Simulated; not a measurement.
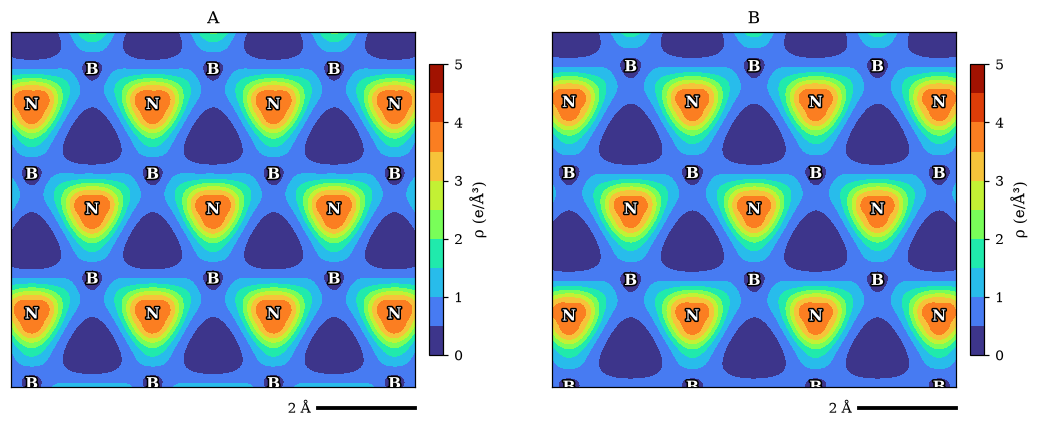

BN. The valence electron density of two cells that differ in size, on the (010) plane of each (indices in the axes of the calculation cell), at one length scale and on one colour scale; one has 9.0 and the other 9.5 Å³ an atom.

Level of theory: Kohn-Sham DFT of a periodic cell, r2SCAN, built-in PAW.

Q: Which is the denser cell? Describe the effect of the change.

A: Panel A is the smaller cell, by 6 % in volume. From the larger cell to the smaller, the shortest B–N contact goes from 1.46 to 1.43 Å, and the density at its midpoint from 1.8 to 1.9 e/Å³; the pressure goes from −9 to 4.8 GPa; the Kohn–Sham gap goes from 4.8 eV to 4.8 eV.

Time and hardware: of two timed runs behind this (r2SCAN single point), the shorter needed 5.2 s of wall time and the longer 5.6 s, on 2 threads of Intel Xeon Platinum 8259CL (Skylake/Cascade Lake). Shared hosts; development build.
